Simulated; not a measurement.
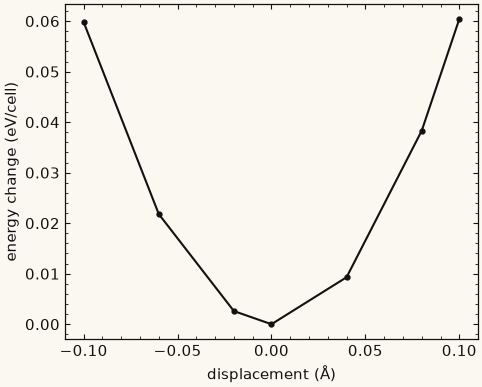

The picture above shows the energy change against displacement for TiSi, space group Pnma (No. 62).

Starting cell:
```yaml
crystal:
  lattice:
    - [6.45181, 0.00000, 0.00000]
    - [0.00000, 3.62244, 0.00000]
    - [0.00000, 0.00000, 4.96380]
  atoms:
    - { symbol: Ti, position: [0.67611, 0.25000, 0.37059] }
    - { symbol: Ti, position: [0.32389, 0.75000, 0.62941] }
    - { symbol: Ti, position: [0.82389, 0.75000, 0.87059] }
    - { symbol: Ti, position: [0.17611, 0.25000, 0.12941] }
    - { symbol: Si, position: [0.54412, 0.25000, 0.85363] }
    - { symbol: Si, position: [0.45588, 0.75000, 0.14637] }
    - { symbol: Si, position: [0.95588, 0.75000, 0.35363] }
    - { symbol: Si, position: [0.04412, 0.25000, 0.64637] }
```

Computed with an electronic-structure code: one atom of a crystal moved along a line, all else fixed, by plane-wave density functional theory with PAW datasets, free energies less that of the undisturbed cell, pressure positive in compression; scalar-relativistic. Level: PBEsol, no spin polarisation.

```csv
setting,value
wave cutoff,420 eV
k mesh,6×12×8
occupations,Gaussian
smearing width,0.15 eV
k shift,"(0, 0, 0) (mesh steps)"
start,relaxed
moved atom,1
direction,"(0, 0, 1) (Cartesian unit vector)"
```

From this curve and the settings, what does the calculation give for the force along the direction (sum over moved atoms) and pressure at the same points?

The force along the direction (sum over moved atoms) falls from 1.18 eV/Å at displacement −0.10 Å to −1.23 eV/Å at 0.10 Å, and changes sign near 0.00 Å. The pressure goes from 0.232 GPa at displacement −0.10 Å to 0.221 GPa at 0.10 Å, not monotonically, with a low of 0.009 GPa at 0.00 Å.

```csv
displacement (Å),force along the direction (sum over moved atoms) (eV/Å),pressure (GPa)
-0.10,1.18,0.232
-0.06,0.72,0.092
-0.02,0.25,0.020
0.00,0.01,0.009
0.04,-0.48,0.041
0.08,-0.98,0.143
0.10,-1.23,0.221
```

Time and hardware: 7 of the runs behind this (PBEsol single point; inputs of 8 atoms) took 21 to 73 s of wall time each (median 73 s), on 2 threads of Arm Neoverse N1 or Intel Xeon Platinum 8259CL (Skylake/Cascade Lake). Launch command: `dft run input.yaml --threads 2 --pin off --max-ram 5120MiB --backend cpu --events-out ev --progress --plain --runs-dir out`. The hosts were shared, so the times are rough. The program was a development build.
